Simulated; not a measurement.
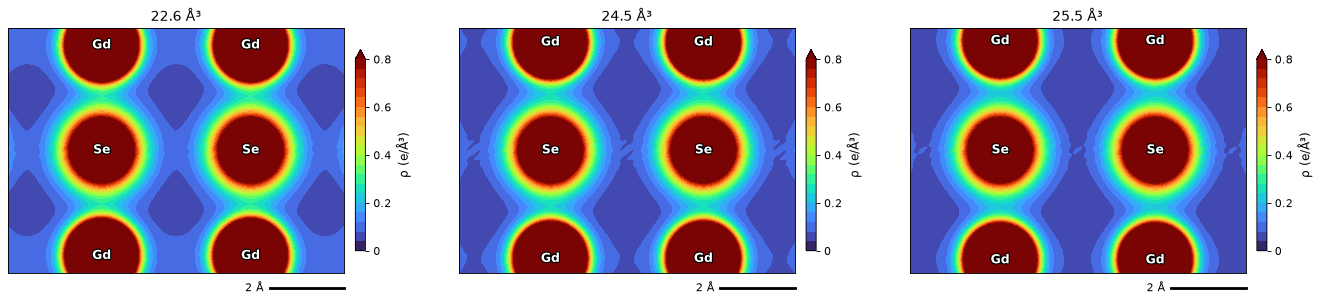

GdSe. The valence electron density of cells scaled evenly to different volumes (given per atom above each panel), on the (101̄) plane of each (indices in the axes of the cell below), at one length scale and on one colour scale.

Spin-polarised.

These are results of an electronic-structure code, Kohn-Sham DFT of a periodic cell, PBEsol, built-in PAW, not measurements.

Core electrons are frozen (PAW), and the valence fields are smoothed inside the atomic spheres.

The largest cell:

```
Gd Se
1.0
     0.00000    2.94209    2.94209
     2.94209    0.00000    2.94209
     2.94209    2.94209    0.00000
Gd Se
1 1
Direct
  0.00000 0.00000 0.00000
  0.50000 0.50000 0.50000
```

| volume (Å³/atom) | Gd–Se contact in the plane (Å) | ρ at its midpoint (e/Å³) | pressure (GPa) | largest moment (μB) | 
| --- | --- | --- | --- | --- |
| 22.58 | 2.827 | 0.281 | 4.8 | 6.75 | 
| 24.02 | 2.886 | ? | ? | ? | 
| 24.51 | 2.905 | 0.245 | −2.0 | 6.75 | 
| 25.47 | 2.942 | 0.230 | −4.4 | 6.75 | 

Estimate the missing row, and compare with the calculation.

Over the known rows ln ρ falls by 1.74 per Å of Gd–Se distance (a least-squares line), which gives 0.253 e/Å³ at 2.886 Å; the calculation gives 0.253 e/Å³. For the pressure, a straight line in volume between the neighbouring rows gives −0.3 GPa; the calculation gives −0.6, lower because pressure rises ever faster on compression. For the largest moment, a straight line in volume between the neighbouring rows gives 6.75 μB; the calculation gives 6.75.

Time and hardware: 4 timed runs behind this (PBEsol single point; inputs of 2 atoms) took 4.8 to 5.2 s of wall time each, on 2 threads of Arm Neoverse V1. Launch command: `dft run input.yaml --threads 2 --pin off --max-ram 5632MiB --backend cpu --events-out ev --progress --plain --runs-dir out`. The hosts were shared with other jobs. The program was a development build.
